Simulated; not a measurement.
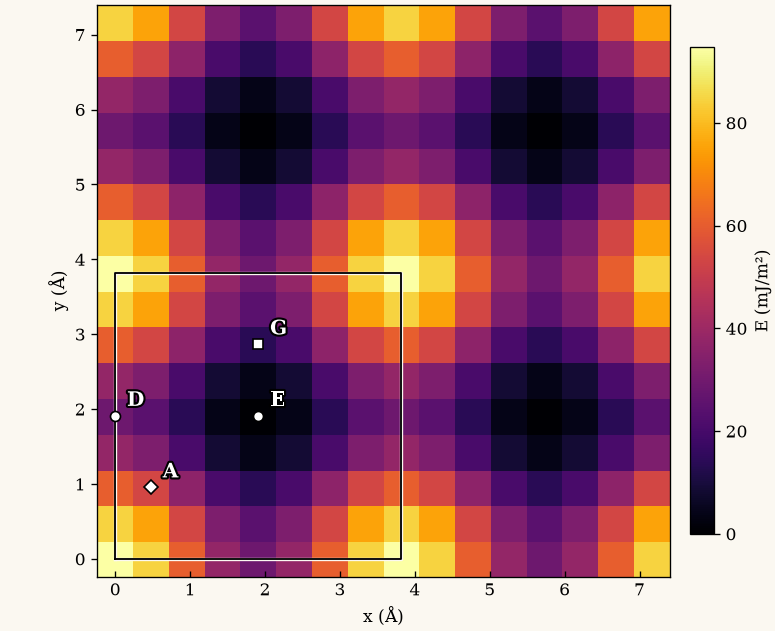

A bilayer of two SnO sheets (8 atoms in the cell). 
- The upper layer of a bilayer is slid over the lower one; relaxed at each slide: nothing; the origin of the map has Sn5 above Sn4; the distance between the facing planes is held at 4.20 Å.
- Places are given modulo a cell vector. The map is drawn in real space over the plane of the slide.
- The grid has 8 × 8 points; 15 points were computed and 49 follow by symmetry.
- Energies: mJ/m², counted from the lowest grid point.
- At a held distance the lowest stacking need not be the one that binds best once the distance relaxes.
- All numbers below come from DFT PBE+D3(BJ), scalar-relativistic, plane waves, PAW. Settings: cutoff 420 eV, k-mesh 7×7×1, gaussian smearing 0.05 eV, no spin polarisation.

The picture shows one coloured cell a grid point, the outline of one cell of the 2 × 2 shown, lettered points.

Question: What kind of point is each of A, D, E: minimum, saddle, maximum or slope?

Answer: A: on a slope; D: saddle point; E: minimum. (In these two coordinates alone; a stationary point may lie a little off the grid point.)

Question: Rank the lettered points by energy, lowest first.

Answer: E (0 mJ/m²), G (14 mJ/m²), D (29 mJ/m²), A (53 mJ/m²).

PAW datasets: the set soft_1.

Run time: a run of the calculation behind this (8 atoms in its input) needed 4.5 min on 2 threads of Arm Neoverse V1. Launch command: `dft run input.yaml --threads 2 --pin off --max-ram 6144MiB --backend cpu --events-out ev --progress --plain --runs-dir out`. The host was shared, and the program was a development build.
